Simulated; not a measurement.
Structure data:

```cif
data_structure
_symmetry_space_group_name_H-M 'P 1'
_symmetry_Int_Tables_number 1
_cell_length_a 3.7993
_cell_length_b 3.7993
_cell_length_c 3.7993
_cell_angle_alpha 90.000
_cell_angle_beta 90.000
_cell_angle_gamma 90.000
_cell_volume 54.84
loop_
_atom_site_label
_atom_site_type_symbol
_atom_site_fract_x
_atom_site_fract_y
_atom_site_fract_z
_atom_site_occupancy
La1 La 0.50000 0.50000 0.50000 1
Zn1 Zn 0.00000 0.00000 0.00000 1
```

**Say what kind of structure these coordinates give.**

The compound is LaZn. The atoms follow space group Pm-3m (No. 221); the Bravais lattice is primitive cubic. Prototype: caesium chloride (CsCl, B2) type. It has 2 atoms to the cell (1 La, 1 Zn). Around each La lie eight Zn in a cubic arrangement at 3.29 Å. The neighbours of Zn are eight La in a cubic arrangement at 3.29 Å. The bonds build a three-dimensional framework.

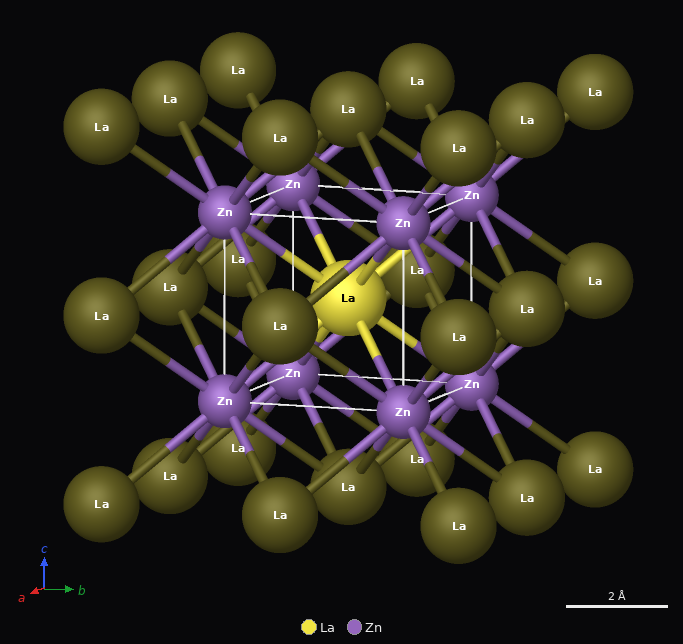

Crystal structure, ball-and-stick style, seen slightly off an axis. The conventional unit cell is outlined; an atom on or near a face, edge or corner is repeated at each equivalent position. Neighbours across the faces are drawn wherever a bond reaches them, in fainter colours.

It goes back to a structure as deposited in the Crystallography Open Database. The cell was then strained or its atoms displaced on purpose. An electronic-structure calculation with the program was run on it.

At this level of theory the cell isn't at rest (stretched, at -6 GPa), so its distances can differ from those at equilibrium, the more so the softer the solid.

The run behind this (2 atoms in its input) took 4.4 s of wall time on one thread of Arm Neoverse V1, with a peak memory of 0.4 GiB. Command: `dft run input.yaml --threads 1 --pin off --max-ram 3072MiB --backend cpu --events-out ev --progress --plain --runs-dir out`. The host was shared, so the time is rough. The program was a development build.
